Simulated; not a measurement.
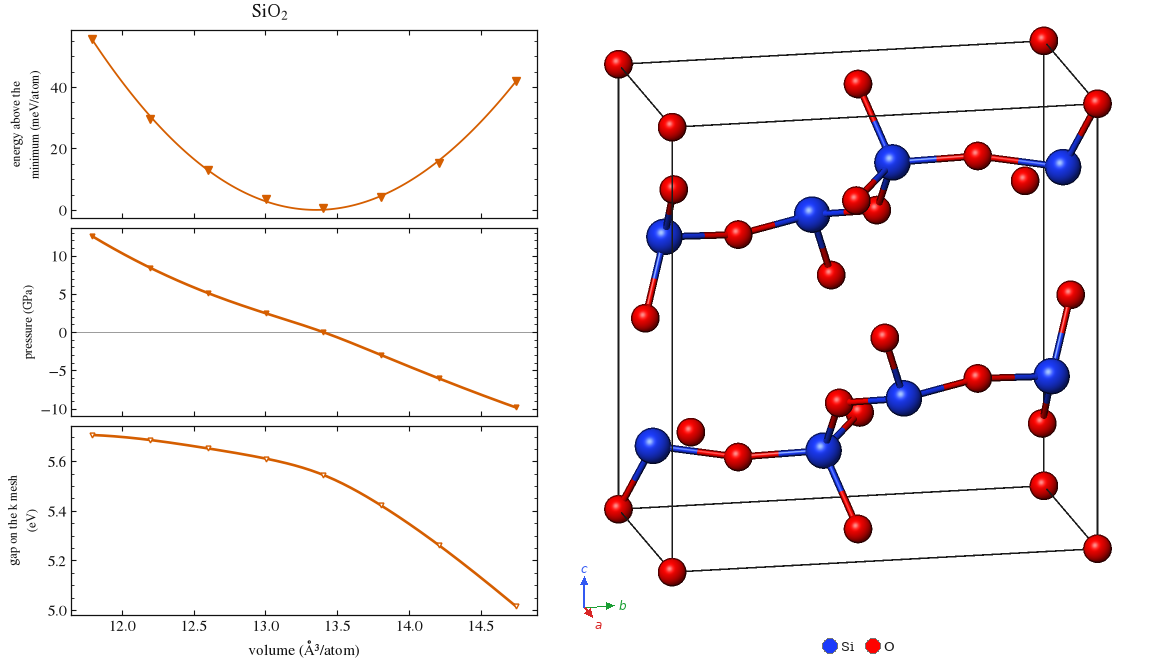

The picture above shows the energy above the minimum, pressure and gap on the k mesh against volume for SiO₂, space group Pccn (No. 56). The conventional cell is drawn beside the plot.

Cell as given: a = 4.687 Å, b = 8.059 Å, c = 8.518 Å, α = 90.00°, β = 90.00°, γ = 90.00°; 24 atoms.

Computed with an electronic-structure code: third-order Birch-Murnaghan fit to density functional energies at scaled volumes of the given relaxed cell, shape and atoms relaxed at each volume (as far as symmetry leaves them free); energies count from the fitted minimum; plane waves with PAW datasets, Γ-centred k mesh. Level: LDA, no spin polarisation.

- wave cutoff: 420 eV
- k mesh: 6×4×4
- occupations: Gaussian
- smearing width: 0.02 eV

Give the fitted equation-of-state parameters.

Answer. A third-order Birch–Murnaghan fit gives V0 = 13.35 Å³/atom, B0 = 96.4 GPa.

Read off the course of the pressure.

Answer. It falls from 12.52 GPa at volume 11.795 Å³/atom to −9.84 GPa at 14.744 Å³/atom, and changes sign near 13.40 Å³/atom.

Does the gap close anywhere in the range?

Answer. It stays open and runs from 5.706 eV at volume 11.795 Å³/atom to 5.016 eV at 14.744 Å³/atom.

Limits of the calculation: poor fit; pressure derivative unusual.

Wall-clock times with 24 atoms in the input, where recorded: LDA fixed-volume relaxation (7 runs), 2.6 to 3.8 min each; LDA cell relaxation, 3.1 min. They ran on 4 threads of virtual AMD Turin (Zen 5). This isn't a like-for-like benchmark. The hosts were shared, so the times are rough. The program was a development build.
